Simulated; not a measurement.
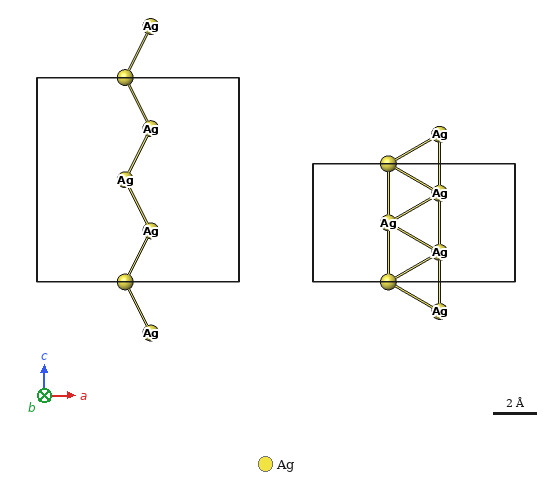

Two geometries of a wire of composition Ag, drawn at one scale. One is the start of a relaxation, the other its converged end. A ball-and-stick model of the 2 repeat of the cell, with the vacuum cut short, seen along the b axis.

Theory: DFT PBE, scalar-relativistic, plane waves, PAW. Settings: plane-wave cutoff 420 eV; k-point mesh 1 × 1 × 14; occupations gaussian; smearing width 0.05 eV; collinear spin; cell relaxed at fixed a, b, alpha, beta, gamma; force threshold 0.01 eV/Å; at most 45 steps.

### Which one is relaxed?

The right one is the relaxed one. Case: zigzag chain of atoms. After 12 accepted moves (14 points after the start) the energy has fallen by 0.614 eV per cell of the calculation. The largest force component goes from 0.034 to 0.00036 eV/Å. The line search rejected the trial step at point 10 of the run, counted from 0. The SCF was repeated once at an unchanged geometry on a basis and grid sized afresh for the cell, which shifted the energy by 3.1 meV per cell of the calculation at most. The largest moves relative to the structure's centre, 0.60 Å, are those of Ag atoms. Along the periodic axis the drawn cell goes c 9.507 → 5.495 Å (−42.2 %). Some distances before and after: Ag–Ag 4.753 → 2.748 Å, Ag–Ag 2.657 → 2.750 Å. New near contacts form: Ag–Ag (4.75 → 2.75 Å). Among the angles between lasting bonds that change: Ag–Ag–Ag 126.9° → 60.0°. The program noted that the starting moments weren't kept. The run may lie on a higher electronic state than the lowest, so the end point isn't shown to be the ground-state structure. The run took 120 s on 2 threads of Arm Neoverse V2, with other jobs on the host, peak memory 0.65 GiB.

Limits of the set-up: the k-point mesh may be coarse for a cell with partly filled bands.
